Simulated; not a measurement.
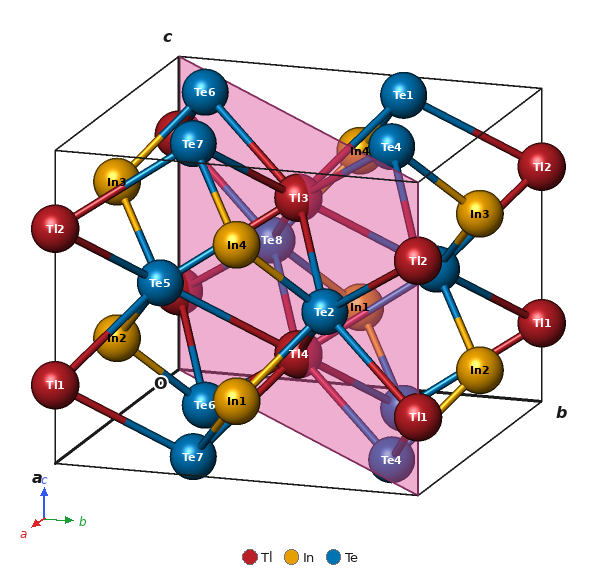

The shaded plane is a symmetry element of the crystal. Crystal: TlInTe2, a calculation's input that goes back to an entry of the Crystallography Open Database (an earlier step may have relaxed or displaced it). Symmetry computed with spglib at a tolerance of 0.002 Å; standard conventional cell.

a = 8.494 Å, b = 8.494 Å, c = 7.181 Å, α = 90.00°, β = 90.00°, γ = 90.00°.

```csv
atom,x,y,z
Tl1,0.0000,0.0000,0.2500
Tl2,0.0000,0.0000,0.7500
In1,0.0000,0.5000,0.2500
In2,0.5000,0.0000,0.2500
Te1,0.1813,0.6813,0.0000
Te2,0.8187,0.6813,0.5000
Te3,0.3187,0.8187,0.5000
Te4,0.6813,0.8187,0.0000
Tl3,0.5000,0.5000,0.7500
Tl4,0.5000,0.5000,0.2500
In3,0.5000,0.0000,0.7500
In4,0.0000,0.5000,0.7500
Te5,0.6813,0.1813,0.5000
Te6,0.3187,0.1813,0.0000
Te7,0.8187,0.3187,0.0000
Te8,0.1813,0.3187,0.5000
```

Is it a mirror or a glide plane, and what is the operation?

It is a glide plane with glide vector (0, 0, 1/2) (a double, e, glide plane: the centring adds the glide (−1/2, −1/2, 0)), parallel to (1 −1 0), through (1/2, 1/2, 1/2): x, y, z → y, x, z+1/2.

Onto which atom does it carry each atom (up to whole multiples of a, b and c)?

Tl1 → Tl2, Tl2 → Tl1, In1 → In3, In2 → In4, Te1 → Te5, Te2 → Te4, Te3 → Te7, Te4 → Te2, Tl3 → Tl4, Tl4 → Tl3, In3 → In1, In4 → In2, Te5 → Te1, Te6 → Te8, Te7 → Te3, Te8 → Te6.

Run time: the PBE+D3(BJ) single point behind this (16 atoms in its input) took 7.3 s (wall time) on 4 threads (processor not recorded). Command: `dft run input.yaml --threads 4 --pin off --max-ram 5120MiB --backend cpu --events-out ev --progress --plain --runs-dir out`. The program was a development build.
